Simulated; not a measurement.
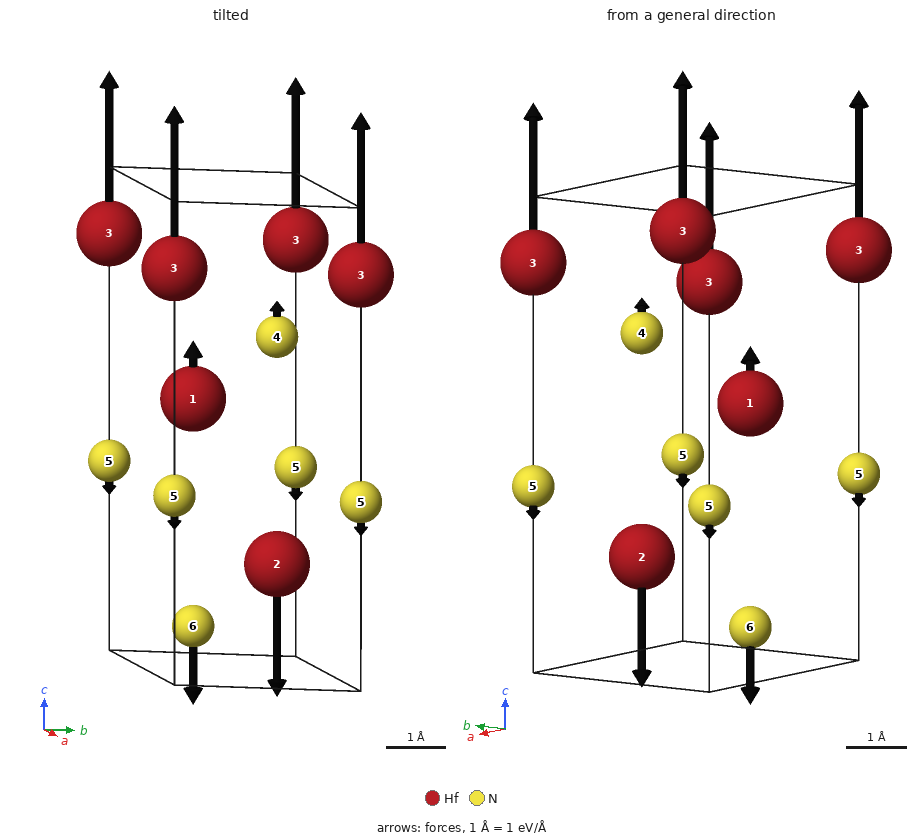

The image is a spheres-only drawing of a crystal, viewed slightly off an axis and from a general direction. One simulation cell is outlined, and atoms on its boundary appear in each equivalent place. The arrows are the computed forces on the atoms.

System: HfN. Setup: DFT PBE, scalar-relativistic, plane waves, PAW; a 420 eV plane-wave basis, the zone sampled with 21×21×8 points, Gaussian smearing of 0.15 eV, no spin polarisation.

**Do the forces show a relaxed structure?**

No. The atoms still feel forces of up to about 2.3 eV/Å, far above a usual threshold of 0.01 to 0.03 eV/Å.

**Which atom is furthest from force balance?**

Hf3, about 2.3 eV/Å.

The structure comes from a structure as deposited in the Crystallography Open Database. The crystal was then opened or pressed together across a cut. An electronic-structure calculation with the program was run on it.

Timing: the PBE single point behind this (6 atoms in its input) took 98 s on 2 threads of Intel Xeon Platinum 8488C (Sapphire Rapids), with a peak memory of 1.2 GiB. The host was shared with other jobs. The program was a development build.
